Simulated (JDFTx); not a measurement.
Geometry relaxation, with input and output: GaP (part 2 of 2)

Continued. System: GaP (4 atoms in the cell). Method: Kohn-Sham DFT of a periodic cell, PBEsol, PseudoDojo-SR-PBEsol-0.4.1-standard, no spin polarisation (JDFTx 1.7.0 (patched build)); cutoff 1088.45 eV, 6×6×3 k-mesh, fermi-dirac of 0.05 eV. The structure derives from a Materials Project entry.

Output, continued
```
-------- Electronic minimization -----------
Will mix electronic density at each iteration.
	FillingsUpdate:  mu: +0.304563728  nElectrons: 36.000000
	FillingsUpdate:  mu: +0.306953805  nElectrons: 36.000000
SCF: Cycle:  0   F: -147.588958765961166   dF: -4.796e-05   |Residual|: 8.069e-04   |deigs|: 1.287e-04
	FillingsUpdate:  mu: +0.306908148  nElectrons: 36.000000
SCF: Cycle:  1   F: -147.588959211993483   dF: -4.460e-07   |Residual|: 3.580e-04   |deigs|: 1.722e-04
	FillingsUpdate:  mu: +0.306868472  nElectrons: 36.000000
SCF: Cycle:  2   F: -147.588959360348440   dF: -1.484e-07   |Residual|: 1.739e-04   |deigs|: 1.312e-04
	FillingsUpdate:  mu: +0.306868902  nElectrons: 36.000000
SCF: Cycle:  3   F: -147.588959377729964   dF: -1.738e-08   |Residual|: 1.600e-04   |deigs|: 1.599e-05
	FillingsUpdate:  mu: +0.306868034  nElectrons: 36.000000
SCF: Cycle:  4   F: -147.588959382043612   dF: -4.314e-09   |Residual|: 7.033e-05   |deigs|: 1.904e-05
	FillingsUpdate:  mu: +0.306863225  nElectrons: 36.000000
SCF: Cycle:  5   F: -147.588959382373844   dF: -3.302e-10   |Residual|: 8.729e-05   |deigs|: 1.752e-05
	FillingsUpdate:  mu: +0.306862283  nElectrons: 36.000000
SCF: Cycle:  6   F: -147.588959383281036   dF: -9.072e-10   |Residual|: 6.209e-05   |deigs|: 1.155e-05
SCF: Converged (|Delta E|<1.000000e-09 for 2 iters).

Setting wave functions to eigenvectors of Hamiltonian
# Lattice vectors:
R =
[      7.24642     -3.62321            0  ]
[            0      6.27558            0  ]
[            0            0      11.9423  ]
unit cell volume = 543.08

# Strain tensor in Cartesian coordinates:
[  -0.00184262            0            0  ]
[            0  -0.00184262            0  ]
[            0            0  -0.00211031  ]

# Stress tensor in Cartesian coordinates [Eh/a0^3]:
[  3.92898e-07            0            0  ]
[            0  3.92898e-07            0  ]
[            0            0  7.17024e-07  ]

# Ionic positions in lattice coordinates:
ion Ga   0.333333333333333   0.666666666666667   0.000055709458556 1
ion Ga   0.666666666666667   0.333333333333333   0.500055709458556 1
ion P   0.333333333333333   0.666666666666667   0.373944290541444 1
ion P   0.666666666666667   0.333333333333333   0.873944290541444 1

# Forces in Cartesian coordinates:
force Ga   0.000000000000000  -0.000000000000000  -0.000000289980044 1
force Ga  -0.000000000000000  -0.000000000000000  -0.000000289980044 1
force P   0.000000000000000   0.000000000000000   0.000003844881903 1
force P   0.000000000000000  -0.000000000000000   0.000003844881903 1

# Energy components:
   Eewald =      -96.5775851511353949
       EH =       52.1703366245280336
     Eloc =     -132.9895773348127648
      Enl =      -74.0319223256016130
      Exc =      -45.5311840662144363
 Exc_core =       19.0135167173946691
       KE =      130.3574561577649433
-------------------------------------
     Etot =     -147.5889593780765381
       TS =        0.0000000052044951
-------------------------------------
        F =     -147.5889593832810363

LatticeMinimize: Iter:   2  F: -147.588959383281036  |grad|_K:  6.041e-05  alpha:  1.000e+00  linmin: -9.735e-01

#--- Lowdin population analysis ---
# oxidation-state Ga +0.096 +0.096
# oxidation-state P -0.051 -0.051

-------- Electronic minimization -----------
Will mix electronic density at each iteration.
	FillingsUpdate:  mu: +0.306862283  nElectrons: 36.000000
	FillingsUpdate:  mu: +0.306943746  nElectrons: 36.000000
SCF: Cycle:  0   F: -147.588959433399623   dF: -5.485e-08   |Residual|: 1.547e-05   |deigs|: 7.858e-06
	FillingsUpdate:  mu: +0.306942407  nElectrons: 36.000000
SCF: Cycle:  1   F: -147.588959446446410   dF: -1.305e-08   |Residual|: 1.691e-05   |deigs|: 7.102e-06
	FillingsUpdate:  mu: +0.306942126  nElectrons: 36.000000
SCF: Cycle:  2   F: -147.588959446928641   dF: -4.822e-10   |Residual|: 1.348e-05   |deigs|: 6.689e-06
	FillingsUpdate:  mu: +0.306941299  nElectrons: 36.000000
SCF: Cycle:  3   F: -147.588959447021551   dF: -9.291e-11   |Residual|: 2.859e-06   |deigs|: 7.358e-06
SCF: Converged (|Delta E|<1.000000e-09 for 2 iters).

Setting wave functions to eigenvectors of Hamiltonian
# Lattice vectors:
R =
[      7.24611     -3.62305            0  ]
[            0      6.27531            0  ]
[            0            0      11.9413  ]
unit cell volume = 542.99

# Strain tensor in Cartesian coordinates:
[   -0.0018857            0            0  ]
[            0   -0.0018857            0  ]
[            0            0     -0.00219  ]

# Stress tensor in Cartesian coordinates [Eh/a0^3]:
[  2.80456e-07            0            0  ]
[            0  2.80456e-07            0  ]
[            0            0  4.23564e-07  ]

# Ionic positions in lattice coordinates:
ion Ga   0.333333333333333   0.666666666666667   0.000053275285118 1
ion Ga   0.666666666666667   0.333333333333333   0.500053275285118 1
ion P   0.333333333333333   0.666666666666667   0.373946724714882 1
ion P   0.666666666666667   0.333333333333333   0.873946724714882 1

# Forces in Cartesian coordinates:
force Ga  -0.000000000000000  -0.000000000000000   0.000001119875617 1
force Ga  -0.000000000000000  -0.000000000000000   0.000001119875617 1
force P  -0.000000000000000   0.000000000000000   0.000002857906651 1
force P  -0.000000000000000  -0.000000000000000   0.000002857906651 1

# Energy components:
   Eewald =      -96.5829057619158959
       EH =       52.1676782095535785
     Eloc =     -132.9819563219162433
      Enl =      -74.0320421973387397
      Exc =      -45.5314205738938185
 Exc_core =       19.0135167224886992
       KE =      130.3581704812034161
-------------------------------------
     Etot =     -147.5889594418190143
       TS =        0.0000000052025506
-------------------------------------
        F =     -147.5889594470215513

LatticeMinimize: Iter:   3  F: -147.588959447021551  |grad|_K:  3.858e-05  alpha:  1.000e+00  linmin: -8.640e-01

#--- Lowdin population analysis ---
# oxidation-state Ga +0.096 +0.096
# oxidation-state P -0.051 -0.051

-------- Electronic minimization -----------
Will mix electronic density at each iteration.
	FillingsUpdate:  mu: +0.306941299  nElectrons: 36.000000
	FillingsUpdate:  mu: +0.307080872  nElectrons: 36.000000
SCF: Cycle:  0   F: -147.588959443000959   dF: -1.746e-07   |Residual|: 4.554e-05   |deigs|: 8.247e-06
	FillingsUpdate:  mu: +0.307078074  nElectrons: 36.000000
SCF: Cycle:  1   F: -147.588959449261210   dF: -6.260e-09   |Residual|: 2.166e-05   |deigs|: 1.114e-05
	FillingsUpdate:  mu: +0.307075648  nElectrons: 36.000000
SCF: Cycle:  2   F: -147.588959450164623   dF: -9.034e-10   |Residual|: 9.314e-06   |deigs|: 1.023e-05
	FillingsUpdate:  mu: +0.307075729  nElectrons: 36.000000
SCF: Cycle:  3   F: -147.588959450290815   dF: -1.262e-10   |Residual|: 6.074e-06   |deigs|: 4.766e-06
SCF: Converged (|Delta E|<1.000000e-09 for 2 iters).

Setting wave functions to eigenvectors of Hamiltonian
# Lattice vectors:
R =
[      7.24554     -3.62277            0  ]
[            0      6.27482            0  ]
[            0            0      11.9399  ]
unit cell volume = 542.841

# Strain tensor in Cartesian coordinates:
[   -0.0019633            0            0  ]
[            0   -0.0019633            0  ]
[            0            0  -0.00230762  ]

# Stress tensor in Cartesian coordinates [Eh/a0^3]:
[ -3.86052e-07            0            0  ]
[            0 -3.86052e-07            0  ]
[            0            0 -4.63559e-07  ]

# Ionic positions in lattice coordinates:
ion Ga   0.333333333333333   0.666666666666667   0.000050718346918 1
ion Ga   0.666666666666667   0.333333333333333   0.500050718346918 1
ion P   0.333333333333333   0.666666666666667   0.373949281653082 1
ion P   0.666666666666667   0.333333333333333   0.873949281653082 1

# Forces in Cartesian coordinates:
force Ga   0.000000000000000   0.000000000000000  -0.000000568373748 1
force Ga   0.000000000000000  -0.000000000000000  -0.000000568373748 1
force P  -0.000000000000000   0.000000000000000   0.000001847585560 1
force P  -0.000000000000000  -0.000000000000000   0.000001847585560 1

# Energy components:
   Eewald =      -96.5916762363032007
       EH =       52.1629063182435004
     Eloc =     -132.9688337302818866
      Enl =      -74.0316256919409739
      Exc =      -45.5317100991430692
 Exc_core =       19.0135167299463319
       KE =      130.3584632643841132
-------------------------------------
     Etot =     -147.5889594450952131
       TS =        0.0000000051956114
-------------------------------------
        F =     -147.5889594502908153

LatticeMinimize: Iter:   4  F: -147.588959450290815  |grad|_K:  4.762e-05  alpha:  1.000e+00  linmin:  9.266e-01
LatticeMinimize: Converged (|Delta F|<1.000000e-06 for 2 iters).

#--- Lowdin population analysis ---
# oxidation-state Ga +0.096 +0.096
# oxidation-state P -0.051 -0.051

Dumping 'run.eigStats' ...
	eMin: -0.260992 at state 6 ( [ +0.000000 +0.500000 +0.000000 ] spin 0 )
	HOMO: +0.283441 at state 0 ( [ +0.000000 +0.000000 +0.000000 ] spin 0 )
	mu  : +0.307076
	LUMO: +0.330499 at state 0 ( [ +0.000000 +0.000000 +0.000000 ] spin 0 )
	eMax: +0.587090 at state 7 ( [ +0.000000 +0.500000 +0.333333 ] spin 0 )
	HOMO-LUMO gap: +0.047058
	Optical gap  : +0.047058 at state 0 ( [ +0.000000 +0.000000 +0.000000 ] spin 0 )
Done!
```

Trajectory as extended XYZ (Å, eV, eV/Å), 5 frames, from step=0 to step=4
```
4
Lattice="3.8417 0.0000 0.0000 -1.9209 3.3270 0.0000 0.0000 0.0000 6.3329" Properties=species:S:1:pos:R:3:forces:R:3 step=0 energy=-4016.09938
Ga    0.0000    2.2180    0.0003    0.0000   0.0000   0.0002
Ga    1.9209    1.1090    3.1668    0.0000   0.0000   0.0002
P     0.0000    2.2180    2.3682    0.0000   0.0000  -0.0003
P     1.9209    1.1090    5.5346    0.0000   0.0000  -0.0003
4
Lattice="3.8401 0.0000 0.0000 -1.9201 3.3257 0.0000 0.0000 0.0000 6.3300" Properties=species:S:1:pos:R:3:forces:R:3 step=1 energy=-4016.09968
Ga    0.0000    2.2171    0.0004    0.0000   0.0000  -0.0001
Ga    1.9201    1.1086    3.1653    0.0000   0.0000  -0.0001
P     0.0000    2.2171    2.3671    0.0000   0.0000  -0.0001
P     1.9201    1.1086    5.5320    0.0000   0.0000  -0.0001
4
Lattice="3.8346 0.0000 0.0000 -1.9173 3.3209 0.0000 0.0000 0.0000 6.3196" Properties=species:S:1:pos:R:3:forces:R:3 step=2 energy=-4016.10018
Ga    0.0000    2.2139    0.0004    0.0000   0.0000   0.0000
Ga    1.9173    1.1070    3.1601    0.0000   0.0000   0.0000
P     0.0000    2.2139    2.3632    0.0000   0.0000   0.0002
P     1.9173    1.1070    5.5230    0.0000   0.0000   0.0002
4
Lattice="3.8345 0.0000 0.0000 -1.9172 3.3208 0.0000 0.0000 0.0000 6.3191" Properties=species:S:1:pos:R:3:forces:R:3 step=3 energy=-4016.10018
Ga    0.0000    2.2138    0.0003    0.0000   0.0000   0.0001
Ga    1.9172    1.1069    3.1599    0.0000   0.0000   0.0001
P     0.0000    2.2138    2.3630    0.0000   0.0000   0.0001
P     1.9172    1.1069    5.5225    0.0000   0.0000   0.0001
4
Lattice="3.8342 0.0000 0.0000 -1.9171 3.3205 0.0000 0.0000 0.0000 6.3183" Properties=species:S:1:pos:R:3:forces:R:3 step=4 energy=-4016.10018
Ga    0.0000    2.2137    0.0003    0.0000   0.0000   0.0000
Ga    1.9171    1.1068    3.1595    0.0000   0.0000   0.0000
P     0.0000    2.2137    2.3627    0.0000   0.0000   0.0001
P     1.9171    1.1068    5.5219    0.0000   0.0000   0.0001
```

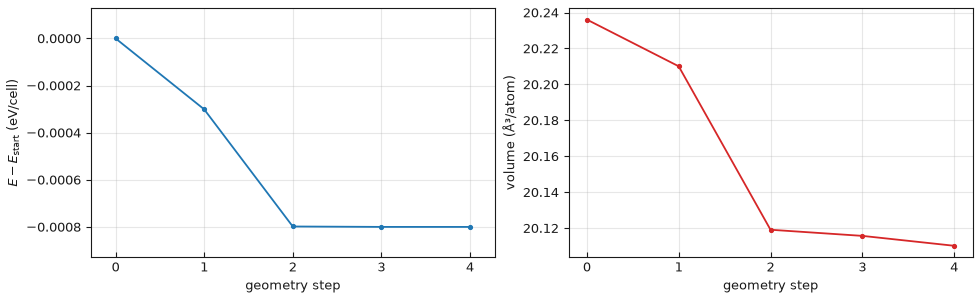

Fig. 1: Progress of the relaxation, step by step (steps are counted from 0). The atoms keep their places relative to the cell (all moves are under 0.005 Å). Cell: a = b 3.842 → 3.834 Å (−0.2 %), c 6.333 → 6.318 Å (−0.2 %). Volume −0.6 %. Among the contacts that change: Ga1–P3 2.368 → 2.362 Å, Ga1–P4 2.357 → 2.353 Å. The space group stays P6_3mc (No. 186). After 4 geometry steps the energy has fallen by 0.8 meV per cell of the calculation. Largest force component: 0.00027 eV/Å at the start, under 0.0001 eV/Å at the end. (Atoms are counted from 1 in the order of the input.)

This output came from the following input.

Input file
```
lattice Hexagonal 7.2597965397 11.9675084254
coords-type Lattice
ion Ga     0.3333333333     0.6666666667     0.0000544900 1
ion Ga     0.6666666667     0.3333333333     0.5000544900 1
ion P      0.3333333333     0.6666666667     0.3739455100 1
ion P      0.6666666667     0.3333333333     0.8739455100 1

ion-species pseudo/Ga.upf
ion-species pseudo/P.upf
elec-cutoff 40 320
elec-ex-corr gga-PBEsol
kpoint-folding 6 6 3
elec-smearing Fermi 0.0018374661
elec-n-bands 25
electronic-SCF nIterations 100 energyDiffThreshold 1e-09
electronic-minimize nIterations 30 energyDiffThreshold 1e-7
forces-output-coords Cartesian
lattice-minimize nIterations 40 energyDiffThreshold 1e-6

dump-name run.$VAR
dump End Ecomponents EigStats BandEigs Kpoints Forces Stress
```

Command:
```bash
jdftx -c 1 -i GaP.in -o GaP.out
```

Summary

| quantity | value |
| --- | --- |
| outcome | converged |
| space group (tolerance 0.01 Å) | P6₃mc (186) |
| electrons treated | 36 |
| free energy | −4016.1002 eV |
| gap on the k-point mesh | 1.28 eV |
| pressure | 0.01 GPa |
| final volume | 80.44 Å³ |
| largest force (length of the vector) at the end | under 0.001 eV/Å |
| final cell | a = 3.834 Å, b = 3.834 Å, c = 6.318 Å, α = 90.00°, β = 90.00°, γ = 120.00° |
| hardware | 1 thread of Arm Neoverse V2, 24 GiB of memory available, shared host |
